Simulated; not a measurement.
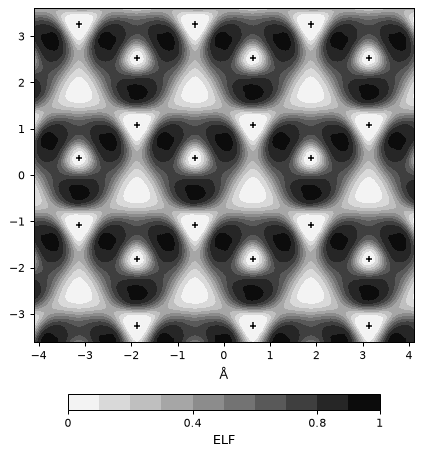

The electron localisation function on a plane through atoms (crosses mark nuclei in the plane).

Computed with an electronic-structure code, DFT PBEsol, scalar-relativistic, plane waves, PAW.

Candidates:
A. WSe$_{2}$, a = 3.27 Å, b = 3.27 Å, c = 16.66 Å, α = 90.00°, β = 90.00°, γ = 120.00°. Space group P-6m2; a cell that goes back to a database of computed crystals (as listed there, or changed since), not necessarily the ambient phase.
B. BN, a = 2.50 Å, b = 2.50 Å, c = 10.44 Å, α = 90.00°, β = 90.00°, γ = 120.00°. Space group R3m; a cell that goes back to a database of computed crystals (as listed there, or changed since), not necessarily the ambient phase.

Which candidate gave the map?

Answer. Candidate B: BN on the (001) plane of the conventional cell, which holds B and N. B–N (1.45 Å): the ELF peaks at about 0.95 between the atoms, as expected for a polar covalent bond.

Of two timed runs behind this (PBEsol cell relaxation; inputs of 2 to 3 atoms), the shorter took 20 s of wall time and the longer 37 s, on 1 to 4 threads of Arm Neoverse V2. The hosts were shared, so the times are rough. The program was a development build.
